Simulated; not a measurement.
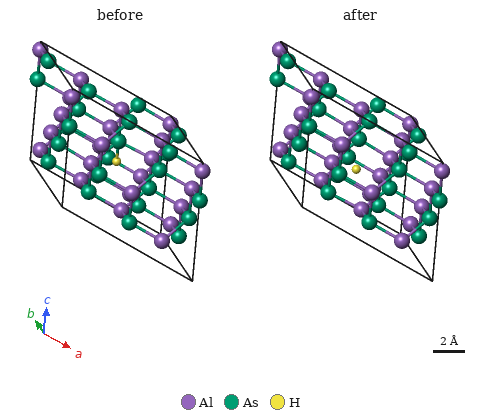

The structure of a defect cell of composition Al16As16H (cell charge −1) before (left) and after (right) a relaxation, at one scale.

Style: ball-and-stick. Shown: the cell of the calculation (origin shifted), slightly off an axis.

All numbers below come from DFT PBE, scalar-relativistic, plane waves, PAW; settings changed.

Input file:
```yaml
crystal:
  lattice:
    - [-5.7279123196, 5.7279123196, -5.7279123196]
    - [5.7279123196, -5.7279123196, -5.7279123196]
    - [-5.7279123196, -5.7279123196, 5.7279123196]
  atoms:
    - { symbol: Al, position: [0.4993186813, 0.2536463516, 0.2514439664] }
    - { symbol: Al, position: [0.2461190463, 0.2447688561, 0.4934469829] }
    - { symbol: Al, position: [-0.0001194278, 0.2501922832, 0.7501909733] }
    - { symbol: Al, position: [0.7493633375, 0.0006532353, 0.2501567737] }
    - { symbol: Al, position: [0.7503472026, 0.2511164873, 0.0006464079] }
    - { symbol: Al, position: [0.4998286377, 0.0016883627, 0.4988058573] }
    - { symbol: Al, position: [0.249271443, 0.0005297415, 0.7500864692] }
    - { symbol: Al, position: [-0.0001690408, 0.7501576353, 0.250162679] }
    - { symbol: Al, position: [0.9987700709, 0.9995458983, 0.997736571] }
    - { symbol: Al, position: [0.7495249609, 0.7466046458, 0.4992619076] }
    - { symbol: Al, position: [0.4967181198, 0.7554089275, 0.7497434572] }
    - { symbol: Al, position: [0.2518575528, 0.5042980746, 0.2520922404] }
    - { symbol: Al, position: [0.2503128687, 0.7510999392, 0.0006535189] }
    - { symbol: Al, position: [0.0009108673, 0.5006222409, 0.498798365] }
    - { symbol: Al, position: [0.7536940072, 0.5025968499, 0.7505489769] }
    - { symbol: Al, position: [0.4999071954, 0.5005604344, 0.0034589024] }
    - { symbol: As, position: [0.4998387435, 0.0013229463, 0.2495037653] }
    - { symbol: As, position: [0.2496117875, -0.0003397537, 0.5000488389] }
    - { symbol: As, position: [-0.0008808283, -6.4549e-05, 0.748796874] }
    - { symbol: As, position: [0.750612827, 0.751419729, 0.2507714879] }
    - { symbol: As, position: [0.7506185622, 0.0016310087, 0.0010307453] }
    - { symbol: As, position: [0.5008734306, 0.7530486304, 0.4980897355] }
    - { symbol: As, position: [0.2490942376, 0.7508207359, 0.7502644334] }
    - { symbol: As, position: [0.0005311183, 0.5006414299, 0.2494952839] }
    - { symbol: As, position: [0.0007809788, 0.7513411653, 0.0009856766] }
    - { symbol: As, position: [0.751784968, 0.5010438721, 0.4997649781] }
    - { symbol: As, position: [0.4976869654, 0.4970718737, 0.7372470837] }
    - { symbol: As, position: [0.248780859, 0.2516101803, 0.2504265621] }
    - { symbol: As, position: [0.2491290304, 0.5006492448, 3.30322e-05] }
    - { symbol: As, position: [-0.0011451373, 0.2504002481, 0.5000223389] }
    - { symbol: As, position: [0.7500662497, 0.2498487728, 0.7502631929] }
    - { symbol: As, position: [0.499793262, 0.2497280486, -0.0001043191] }
    - { symbol: H, position: [0.4990124375, 0.503830826, 0.5644419219] }
  host:
    lattice:
      - [0.0, 2.8639561598, 2.8639561598]
      - [2.8639561598, 0.0, 2.8639561598]
      - [2.8639561598, 2.8639561598, 0.0]
    atoms:
      - { symbol: Al, position: [0.0, 0.0, 0.0] }
      - { symbol: As, position: [0.75, 0.75, 0.75] }
total_charge: -1
basis:
  ecutwfc: 420
  xc_grid: 2
kpoints:
  mp_grid: { grid: [2, 2, 2], shift: [0.5, 0.5, 0.5] }
hamiltonian:
  xc: pbe
scf:
  occupations: { method: gaussian, width: 0.01 }
  convergence: { dr2_threshold: 1.0e-09 }
output:
  forces: true
  eigenvalues: true
relax:
  adjacent_minimum: "off"
  f_tol: 0.025
  max_steps: 45
```

Launched with:
```bash
dft run input.yaml --threads 4 --pin off --max-ram 10240MiB --backend cpu --events-out ev --progress --plain --runs-dir out
```

**Summarise the run.**

After 5 geometry steps the energy has fallen by 0.343 eV per cell of the calculation. The largest force component goes from 0.52 to 0.0067 eV/Å. The largest move is that of H33, 0.63 Å along −c. Largest moves by element: H 0.63 Å, As 0.17 Å, Al 0.10 Å. The lattice vectors keep their values. Some distances before and after: As27–H33 1.742 → 2.533 Å, Al16–As27 2.622 → 2.470 Å, Al11–As27 2.528 → 2.465 Å, Al11–As23 2.444 → 2.488 Å. Near contacts open, among them: As27–H33 (1.74 → 2.53 Å). Bond angles that change, for instance: As22–Al11–As27 105.8° → 113.6°, As26–Al15–As27 106.9° → 114.0°, Al11–As27–Al16 106.2° → 111.5°.

Limits of the set-up: the cell is charged, on a uniform background, and energies carry no finite-size correction.

Cost: the run behind this (33 atoms in its input) took 2 min of wall time on 4 threads of AMD EPYC 7B13 (Zen 3), with a peak memory of 2.6 GiB. The machine was shared, so the time is rough. The program was a development build.
